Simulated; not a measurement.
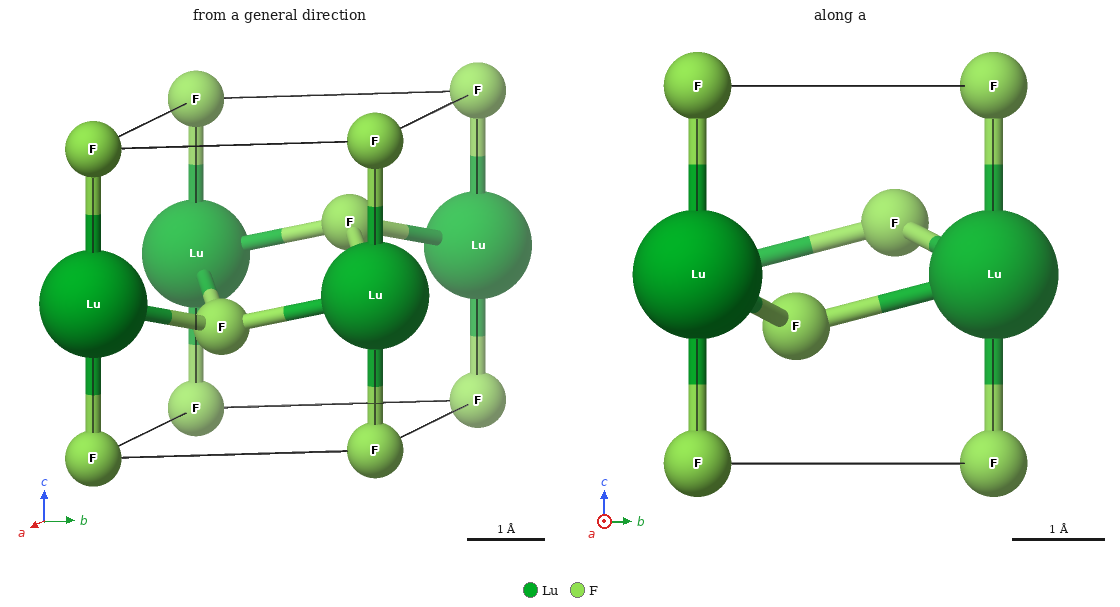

Crystal structure, ball-and-stick style, seen from a general direction and along the a axis. The conventional unit cell is drawn as a box.

Cell constants: a = 3.723 Å, b = 3.723 Å, c = 4.110 Å, α = 90.00°, β = 90.00°, γ = 120.00°.

The bonds drawn are F–Lu up to 2.80 Å (cut-off distances).

> Read off the composition.

LuF₃. The cell holds 1 Lu, 3 F, counting shared atoms by their share.

> State the space group and its number.

P-3m1 (No. 164), with Lu on 1b, F on 2d and F on 1a.

> In how many dimensions do the bonds extend?

The bonds build a three-dimensional framework.

The model was built from a structure listed in the Materials Project. The cell was then strained or its atoms displaced on purpose. It was run through an electronic-structure code as a DFT input.

At this level of theory the cell isn't at rest (compressed, at 16 GPa), so its distances can differ from those at equilibrium, the more so the softer the solid.

The HSE06 single point behind this (4 atoms in its input) took 78 s (wall time) on 4 threads of Arm Neoverse N1, with a peak memory of 1.3 GiB. The host was shared with other jobs. The program was a development build.
